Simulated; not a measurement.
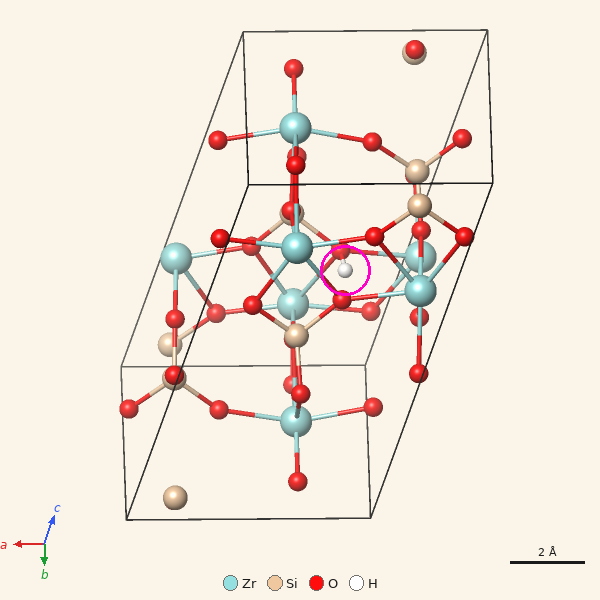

The figure gives a ball-and-stick picture of the atoms, viewed from a general direction. The wireframe shows the supercell. The host is ZrSiO$_{4}$, in a cell of 36 sites, and the cell carries a charge of +1. A ring marks the defect's site.

Describe the defect.

Answer. An interstitial hydrogen atom. It is bonded to one O at about 1.0 Å. Some metal-metal contacts may not be counted.

The atoms were relaxed in the host's cell with DFT PBE, scalar-relativistic, plane waves, PAW.

Time and hardware: the PBE relaxation behind this (37 atoms in its input) took 75 s on 8 threads of Arm Neoverse V1, with a peak memory of 2.4 GiB. The machine was shared, so the time is rough. The program was a development build.
